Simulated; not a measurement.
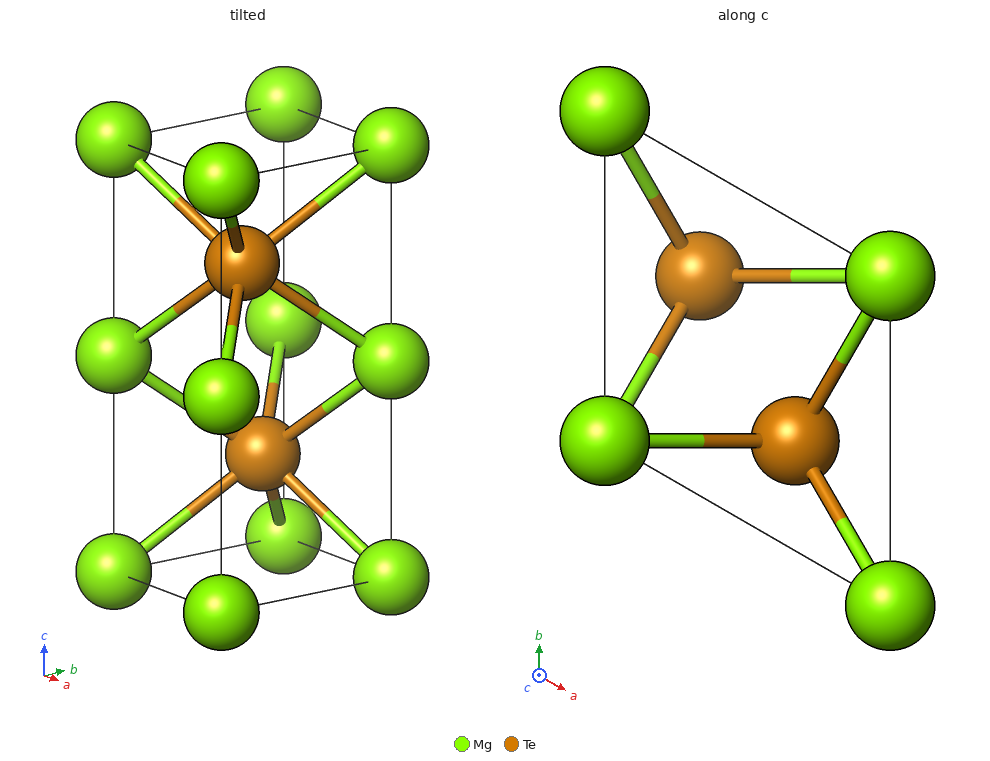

Drawn in the ball-and-stick manner and seen slightly off an axis and along the c axis. The frame is the conventional unit cell; atoms at its boundary are shown with their periodic copies.

MgTe, space group P6_3/mmc (No. 194), a = 4.27 Å, b = 4.27 Å, c = 6.67 Å, α = 90.00°, β = 90.00°, γ = 120.00°.

Method used: DFT PBE, scalar-relativistic, plane waves, PAW. It ran with 420 eV cutoff, 6×6×4 k-mesh, Gaussian smearing of 0.02 eV, no spin polarisation.

**Predict the gap.**

A semiconductor at this level, with a gap of 0.67 eV.

**What is the pressure at this volume?**

The computed pressure is 0.8 GPa (compressed: it would expand). The stress isn't hydrostatic: its largest component is 2.4 GPa in size.

It goes back to a structure listed in the Materials Project. Later steps of the study changed the cell or its atoms. It was run through an electronic-structure code as a DFT input.

The run behind this (4 atoms in its input, 2 SCF iterations) needed 9.9 s on one thread of Arm Neoverse V2, with a peak memory of 0.35 GiB. The host was shared, so the time is rough. The program was a development build.
